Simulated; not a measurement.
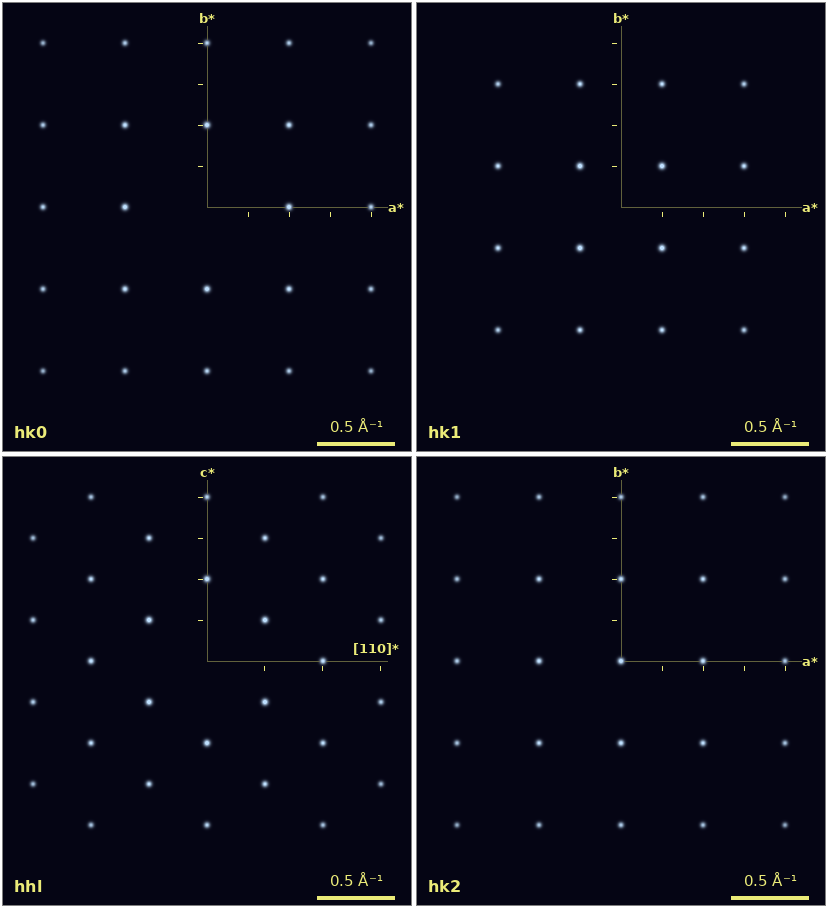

Four undistorted layers of reciprocal space, calculated for a single crystal (X-rays, kinematic |F|², B = 0.5 Å²). Tick marks count the reciprocal lattice steps of the conventional cell along each axis.

The compound is Pt. Structure: the input geometry of an electronic-structure calculation (not necessarily at equilibrium).

**What cell do the layers give?**

a* = 0.268, b* = 0.268, c* = 0.268 Å⁻¹; the cell is cubic with a = 3.74 Å.

**List the systematic absences.**

Reflections are present only under these conditions. hkl: h + k = 2n, h + l = 2n; hk0: h = 2n, k = 2n; hhl: h + l = 2n; h00: h = 2n. The lattice is face-centred (F).

**Which space groups fit?**

The intensities have Laue symmetry m-3m (the hk0 layer shows 4mm, hk1 shows 4mm). With these conditions the candidates are F432 (No. 209), F-43m (No. 216), Fm-3m (No. 225). Diffraction geometry alone does not choose among them; the structure has Fm-3m.

Timing: the run behind this needed 0.77 s (wall time) on 2 threads of Arm Neoverse V1. The command was `dft run input.yaml --threads 2 --pin off --max-ram 5120MiB --backend cpu --events-out ev --progress --plain --runs-dir out`. The host was shared with other jobs. The program was a development build.
